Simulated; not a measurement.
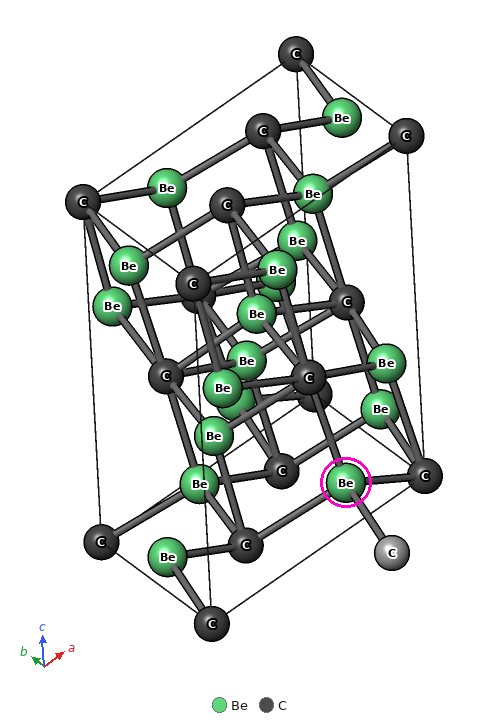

The image is a ball-and-stick drawing of a crystal, viewed slightly off an axis. The edges of the unit cell are marked. The neighbours of the ringed atom that lie outside the box are added in fainter colours.

Edges and angles: a = 5.320 Å, b = 5.320 Å, c = 5.320 Å, α = 80.41°, β = 70.53°, γ = 60.00°.

The composition is Be$_{2}$C.

> Describe the connectivity.

The bonds build a three-dimensional framework.

> What sits at the ringed site, and what is around it?

It is a beryllium atom, bonded to four C in a distorted tetrahedral arrangement at about 1.8 to 2.0 Å.

> Which higher symmetry does the arrangement come close to?

It is a distorted form of a face-centred cubic structure, space group Fm-3m (No. 225) within 0.25 Å: antifluorite.

Provenance: a structure as deposited in the Crystallography Open Database. The cell is a frame of a molecular-dynamics run on it. The program was used for an electronic-structure calculation on it.

At this level of theory the cell isn't at rest (force components up to 1.3 eV/Å), so its distances can differ from those at equilibrium, the more so the softer the solid.
